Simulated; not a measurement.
# Mending a geometry relaxation on HgS

System: HgS (F-43m, 2 atoms in the cell).
Method of run 1: DFT, PBE, plane waves, PAW, Ueff = 20 eV on S p, no spin polarisation.

The structure derives from an entry of the Crystallography Open Database. Some settings of this run were made unusual or wrong on purpose. Text and figures count atoms from 1; the logs count them from 0 in places.

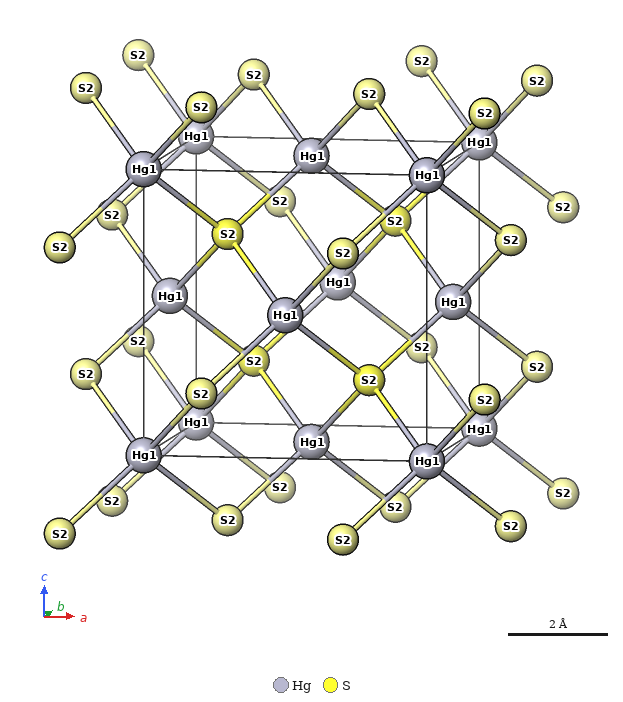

Figure 1. The input geometry (ball-and-stick view of the cell 4 times as large as that of the calculation, set on its symmetry axes, seen slightly off an axis; neighbours outside the cell are drawn fainter; atoms are numbered from 1 in the order of the input).

Input file, run 1:
```yaml
crystal:
  lattice:
    - [0.0, 2.92585, 2.92585]
    - [2.92585, 0.0, 2.92585]
    - [2.92585, 2.92585, 0.0]
  atoms:
    - { symbol: Hg, position: [0.0, 0.0, 0.0] }
    - { symbol: S, position: [0.25, 0.25, 0.25] }
basis:
  ecutwfc: 420
kpoints:
  mp_grid: { grid: [12, 12, 12] }
hamiltonian:
  xc: pbe
  hubbard: { sites: [{ species: S, l: p, u_eff: 20.0 }] }
scf:
  occupations: { method: gaussian, width: 0.1 }
  max_iter: 75
output:
  forces: true
  eigenvalues: true
  stress: true
relax:
  adjacent_minimum: "off"
  f_tol: 0.005
  max_steps: 80
  cell: { stress_tol: 0.05 }
```

Command:
```bash
dft run input.yaml --threads 2 --pin off --max-ram 5120MiB --backend cpu --events-out ev --progress --plain --runs-dir out
```

Hardware: 2 threads of Intel Xeon (Granite Rapids), 64 GiB of memory available, shared host.

Output, shortened to warnings, some set-up lines, iterations and results (run 1):
```
Basis set: ecut = 420 eV, 941 PW (Γ), exchange–correlation on 60×60×60 points (8 copies of the dense FFT grid, shifted against one another)
Symmetry: 24 space group operations
k-points: 72 of 1728 (time reversal used)
Initial density: superposition of atomic densities (chi_scale 0.1, normalization cell, long waves kept (reshape's long-wave potential 0.00 eV rms))
[...]
SCF iter   1: F=—  HF=-14706.840335 eV  |F-HF|=—  |Δ(HF+E_count)|=         —  Δρ=4.37e-2  dr2=1.46e0  ethr=3.10e-3  ⟨swp⟩=4.7  Hψ=5728  notcnv=0
SCF iter   2: F=—  HF=-14708.985263 eV  |F-HF|=—  |Δ(HF+E_count)|=    2.14e0  Δρ=2.12e-2  dr2=1.52e-1  ethr=3.10e-3  ⟨swp⟩=3.2  Hψ=3006  notcnv=0
SCF iter   3: F=—  HF=-14710.120444 eV  |F-HF|=—  |Δ(HF+E_count)|=    1.14e0  Δρ=1.60e-2  dr2=1.90e-1  ethr=5.86e-4  ⟨swp⟩=2.0  Hψ=2376  notcnv=0
SCF iter   4: F=—  HF=-14710.087209 eV  |F-HF|=—  |Δ(HF+E_count)|=   3.32e-2  Δρ=2.01e-3  dr2=1.63e-3  ethr=5.86e-4  ⟨swp⟩=2.7  Hψ=2557  notcnv=0
SCF iter   5: F=—  HF=-14710.086833 eV  |F-HF|=—  |Δ(HF+E_count)|=   3.76e-4  Δρ=6.01e-4  dr2=8.87e-5  ethr=6.27e-6  ⟨swp⟩=2.3  Hψ=2038  notcnv=0
[... 17 lines ...]
SCF iter   3: F=—  HF=-14710.087698 eV  |F-HF|=—  |Δ(HF+E_count)|=   6.77e-9  Δρ=3.20e-6  dr2=2.26e-9  ethr=5.73e-11  ⟨swp⟩=2.0  Hψ=1597  notcnv=0
SCF iter   4: F=—  HF=-14710.087698 eV  |F-HF|=—  |Δ(HF+E_count)|=  5.82e-11  Δρ=4.91e-7  dr2=3.21e-11  ethr=8.71e-12  ⟨swp⟩=2.7  Hψ=2128  notcnv=0
SCF iter   5: F=-14710.087698 eV  HF=-14710.087698 eV  |F-HF|=7.28e-12  |Δ(HF+E_count)|=  4.73e-11  Δρ=7.78e-8  dr2=1.24e-12  ethr=1.00e-12  ⟨swp⟩=5.1  Hψ=5022  notcnv=0
SCF 4 converged in 5 iterations: F = -14710.087698 eV  dr2 = 1.24e-12
relax step   4: F+E_penalty+E_count = -14710.08769764 eV  Δ(F+E_penalty+E_count) = +9.700e-5 eV  max|allowed force component| = 9.324e-18 eV/Å  Δτ_max = 0.0000 Å  P = -0.001 …
basis re-selected at this cell: Δ(F+E_penalty+E_count) = +9.700e-5 eV, ΔP = +0.001 GPa vs the last step (what re-selecting the basis moved, of the pressure what is left beyond the Pulay correction that the steps carried, after the strain that the cell walked since its last selection, with what the …
SCF converged after 5 iterations
Free energy (F): -14710.087698 eV
Harris-Foulkes:  -14710.087698 eV  (|F-HF|=7.28e-12)
Internal energy: -14710.087698 eV  (E = F + TS)
E sigma→0 (E₀):  -14710.087698 eV
Fermi energy:    5.902571 eV
--- Per-component energies (eV) ---
  E_band       = -545.319286
  E_kinetic    = 714.210345
  E_local      = -3409.378496  (includes V_loc(G=0)·N_el)
  E_nonlocal   = 103.104044
  E_hartree    = 1443.863722
  E_xc         = -317.269522
  E_vxc        = -349.322326  (∫ρ·V_xc dr)
  E_hubbard    = 3.439058  (on-site DFT+U / exact-exchange correction)
  E_vhub       = -49.459243  (the Hubbard potential's part of the band-sum identity)
  E_paw        = -10543.991665  (= ΣΔE_a)
  E_vpaw       = -442.202074  (= ΣTr[D̂ρ^β])
  E_aug_tail   = 0.000968  (compensation charges beyond the density's cutoff)
  E_ewald      = -2704.066152
  E_smearing   = -0.000000  (= −TS)
  E_closure    = 0.000000  (closes the sum)
  Σ components = -14710.087698   (vs F -14710.087698, Δ=0.00e0)
--- Forces (eV/Å), atoms counted from 1 ---
  atom   1  Hg     0.00000000    -0.00000000     0.00000000
  atom   2  S     -0.00000000     0.00000000     0.00000000
  max |Σ_I F_I| component: 2.76e-17 eV/Å
--- Stress (GPa, compression-positive) ---
       -0.000767      -0.000000      -0.000000
       -0.000000      -0.000767      -0.000000
       -0.000000      -0.000000      -0.000767
  P = ⅓ Tr σ = -0.0008 GPa (-0.008 kbar)
Occupation matrices written to [file]
--- Relaxed structure (3 steps of the walk, 3 accepted, 1 SCFs on fresh bases) ---
  F+E_penalty+E_count = -14710.08769764 eV   max|allowed force component| = 9.324e-18 eV/Å   (the final SCF, on the basis selected at the relaxed cell)
  cell:  # Å, volume = 49.6657 Å³
    - [-5.095372032895593e-35, 2.9174870417233265, 2.9174870417233265]
    - [2.9174870417233265, 2.7260240375991407e-33, 2.9174870417233265]
    - [2.9174870417233265, 2.9174870417233265, 3.210084380724222e-33]
  atoms:
[...]
```

What should be changed in this input?

Answer. A setting was made wrong on purpose: an enormous or negative U (`hamiltonian.hubbard`). Such a U lies far outside the physical range. The run converged all the same; its numbers are those of the faulty input and shouldn't be used.

A run of the same system that converges differs from this input as follows (lines with − go, lines with + come):
```diff
-  hubbard: { sites: [{ species: S, l: p, u_eff: 20.0 }] }
-  max_iter: 75
```

Output, shortened to warnings, some set-up lines, iterations and results (run 2):
```
Basis set: ecut = 420 eV, 941 PW (Γ), exchange–correlation on 60×60×60 points (8 copies of the dense FFT grid, shifted against one another)
Symmetry: 24 space group operations
k-points: 72 of 1728 (time reversal used)
Initial density: superposition of atomic densities (neutral atoms: chi_scale 0, normalization atom), corrected by the library's trained network
[...]
SCF iter   1: F=—  HF=-14715.765127 eV  |F-HF|=—  |Δ(HF+E_count)|=         —  Δρ=9.71e-4  dr2=5.74e-4  ethr=1.77e-3  ⟨swp⟩=5.5  Hψ=6134  notcnv=0
SCF iter   2: F=—  HF=-14715.765565 eV  |F-HF|=—  |Δ(HF+E_count)|=   4.38e-4  Δρ=4.63e-4  dr2=8.17e-5  ethr=2.21e-6  ⟨swp⟩=2.6  Hψ=2826  notcnv=0
SCF iter   3: F=—  HF=-14715.765583 eV  |F-HF|=—  |Δ(HF+E_count)|=   1.80e-5  Δρ=1.94e-4  dr2=1.03e-5  ethr=3.14e-7  ⟨swp⟩=2.0  Hψ=1793  notcnv=0
SCF iter   4: F=—  HF=-14715.765608 eV  |F-HF|=—  |Δ(HF+E_count)|=   2.52e-5  Δρ=6.32e-5  dr2=1.07e-6  ethr=3.96e-8  ⟨swp⟩=2.0  Hψ=1775  notcnv=0
SCF iter   5: F=-14715.765612 eV  HF=-14715.765612 eV  |F-HF|=8.89e-8  |Δ(HF+E_count)|=   3.34e-6  Δρ=9.62e-6  dr2=2.44e-8  ethr=4.11e-9  ⟨swp⟩=2.0  Hψ=1873  notcnv=0
[... 20 lines ...]
SCF iter   5: F=—  HF=-14715.811046 eV  |F-HF|=—  |Δ(HF+E_count)|=   1.05e-6  Δρ=1.39e-6  dr2=8.41e-10  ethr=1.71e-11  ⟨swp⟩=2.0  Hψ=2066  notcnv=0
SCF iter   6: F=—  HF=-14715.811046 eV  |F-HF|=—  |Δ(HF+E_count)|=   1.47e-8  Δρ=3.51e-7  dr2=9.32e-11  ethr=3.23e-12  ⟨swp⟩=2.1  Hψ=1774  notcnv=0
SCF iter   7: F=-14715.811046 eV  HF=-14715.811046 eV  |F-HF|=4.00e-11  |Δ(HF+E_count)|=  4.73e-10  Δρ=1.20e-7  dr2=1.02e-11  ethr=1.00e-12  ⟨swp⟩=6.0  Hψ=5480  notcnv=0
SCF 4 converged in 7 iterations: F = -14715.811046 eV  dr2 = 1.02e-11
relax step   4: F+E_penalty+E_count = -14715.81104638 eV  Δ(F+E_penalty+E_count) = -5.986e-4 eV  max|allowed force component| = 6.679e-17 eV/Å  Δτ_max = 0.0000 Å  P = +0.003 …
basis re-selected at this cell: Δ(F+E_penalty+E_count) = -5.986e-4 eV, ΔP = -0.008 GPa vs the last step (what re-selecting the basis moved, of the pressure what is left beyond the Pulay correction that the steps carried, after the strain that the cell walked since its last selection, with what the …
SCF converged after 7 iterations
Free energy (F): -14715.811046 eV
Harris-Foulkes:  -14715.811046 eV  (|F-HF|=4.00e-11)
Internal energy: -14715.810879 eV  (E = F + TS)
E sigma→0 (E₀):  -14715.810963 eV
Entropy (-TS):   -0.000167 eV (-0.084 meV/atom)
Fermi energy:    7.282197 eV
--- Per-component energies (eV) ---
  E_band       = -514.677009
  E_kinetic    = 707.959271
  E_local      = -3531.638368  (includes V_loc(G=0)·N_el)
  E_nonlocal   = 101.776464
  E_hartree    = 1500.080819
  E_xc         = -316.185935
  E_vxc        = -347.936695  (∫ρ·V_xc dr)
  E_paw        = -10544.343131  (= ΣΔE_a)
  E_vpaw       = -445.000123  (= ΣTr[D̂ρ^β])
  E_aug_tail   = 0.000932  (compensation charges beyond the density's cutoff)
  E_ewald      = -2633.460932
  E_smearing   = -0.000167  (= −TS)
  E_closure    = 0.000000  (closes the sum)
  Σ components = -14715.811046   (vs F -14715.811046, Δ=0.00e0)
--- Forces (eV/Å), atoms counted from 1 ---
  atom   1  Hg     0.00000000    -0.00000000    -0.00000000
  atom   2  S     -0.00000000     0.00000000     0.00000000
  max |Σ_I F_I| component: 9.77e-17 eV/Å
--- Stress (GPa, compression-positive) ---
        0.002699       0.000000       0.000000
        0.000000       0.002699       0.000000
        0.000000       0.000000       0.002699
  P = ⅓ Tr σ = 0.0027 GPa (0.027 kbar)
--- Relaxed structure (3 steps of the walk, 3 accepted, 1 SCFs on fresh bases) ---
  F+E_penalty+E_count = -14715.81104638 eV   max|allowed force component| = 6.679e-17 eV/Å   (the final SCF, on the basis selected at the relaxed cell)
  cell:  # Å, volume = 53.7685 Å³
    - [8.025210951810553e-34, 2.995707232002554, 2.995707232002554]
    - [2.995707232002554, 5.33740220445813e-33, 2.995707232002554]
    - [2.995707232002554, 2.995707232002554, 4.0508207661519934e-33]
  atoms:
    - { symbol: Hg, position: [-8.721763509110471e-34, 9.763986821519898e-34, 9.325155953136981e-34] }
    - { symbol: S, position: [0.25000000000000006, 0.25000000000000006, 0.25000000000000006] }
```

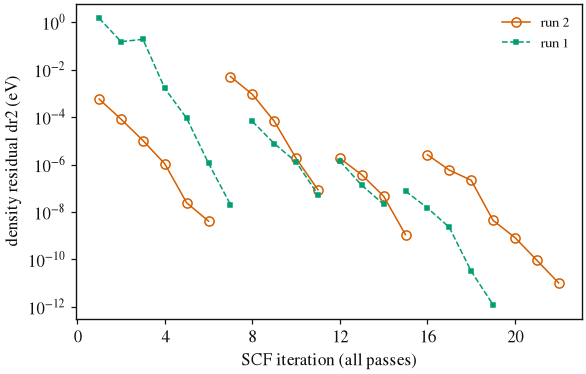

Figure 2. Convergence of the two runs: density residual dr2 against the SCF iteration. A break in a curve parts two SCF passes. Run 2 takes 22 iterations in all, and run 1 takes 19.

The two runs side by side:

| quantity | run 1 | run 2 |
| --- | --- | --- |
| outcome | converged | converged |
| free energy per atom (eV) | −7355.0438 | −7357.9055 |
| gap on the mesh (eV) | 4.82 | 0.00 |
| pressure (GPa) | 0.00 | 0.00 |
| volume per atom (Å³) | 24.83 | 26.88 |
| largest force (eV/Å) | 0.000 | 0.000 |
| SCF iterations | 19 | 22 |
| irreducible k-points | 72 | 72 |
| wall time (shared host) | 9.6 s | 9.7 s |

The total energies belong to different models, so their difference says nothing on which is more stable or more accurate. The gap of 4.82 eV on the mesh closes. The volume per atom goes from 24.83 to 26.88 Å³. U penalises partly filled orbitals: filled states of the shell move down and empty ones up, so the larger U gives the wider gap. The SCF takes 22 iterations over all geometry steps against 19. The two runs start from different initial densities, which also moves the count.

Notes on run 2: Spin–orbit coupling is left out, which matters for Hg.
